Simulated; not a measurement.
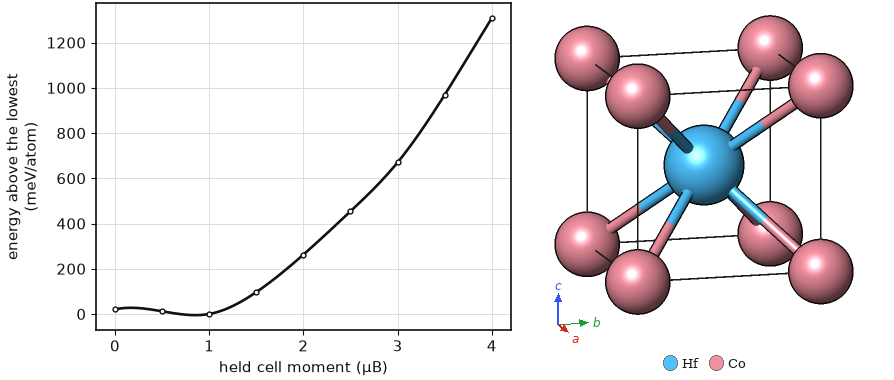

The plot gives the computed energy above the lowest against held cell moment for HfCo, space group Pm-3m (No. 221). The conventional cell is drawn beside the plot.

The given structure:
```
CELL_PARAMETERS angstrom
3.16400 0.00000 0.00000
0.00000 3.16400 0.00000
0.00000 0.00000 3.16400
ATOMIC_POSITIONS crystal
Hf 0.50000 0.50000 0.50000
Co 0.00000 0.00000 0.00000
```

Calculation: fixed-spin-moment curve at fixed atoms: the total collinear moment of the cell is held, energies count from the lowest point of the curve, pressure is positive in compression; plane-wave DFT of a periodic cell. Level: PBE, collinear spin.

cell charge 0 e; exact exchange fraction 0; potentials PAW default; wave cutoff 420 eV; k mesh 14x14x14; k shift none; occupation rule Gaussian; occupation width 0.1 eV.

From this curve and the settings, what does the calculation give for the pressure and largest site moment at the same points?

The pressure rises from −1.7 GPa at held cell moment 0.0 μB to 17.3 GPa at 4.0 μB, and changes sign near 0.7 μB. The largest site moment rises from 0.000 μB at held cell moment 0.0 μB to 2.387 μB at 4.0 μB.

| held cell moment (μB) | pressure (GPa) | largest site moment (μB) |
| --- | --- | --- |
| 0.0 | −1.7 | 0.000 |
| 0.5 | −0.9 | 0.642 |
| 1.0 | 0.9 | 1.095 |
| 1.5 | 2.0 | 1.313 |
| 2.0 | 4.2 | 1.576 |
| 2.5 | 7.0 | 1.823 |
| 3.0 | 10.3 | 2.036 |
| 3.5 | 13.6 | 2.209 |
| 4.0 | 17.3 | 2.387 |

Keep in mind: one run started without moments.

Cost: 9 timed runs behind this (PBE single point; inputs of 2 atoms) took 11 to 23 s of wall time each (median 16 s), on one thread of Arm Neoverse V1. Launch command: `dft run input.yaml --threads 1 --pin off --max-ram 2560MiB --backend cpu --events-out ev --progress --plain --runs-dir out`. The hosts were shared, so the times are rough. The program was a development build.
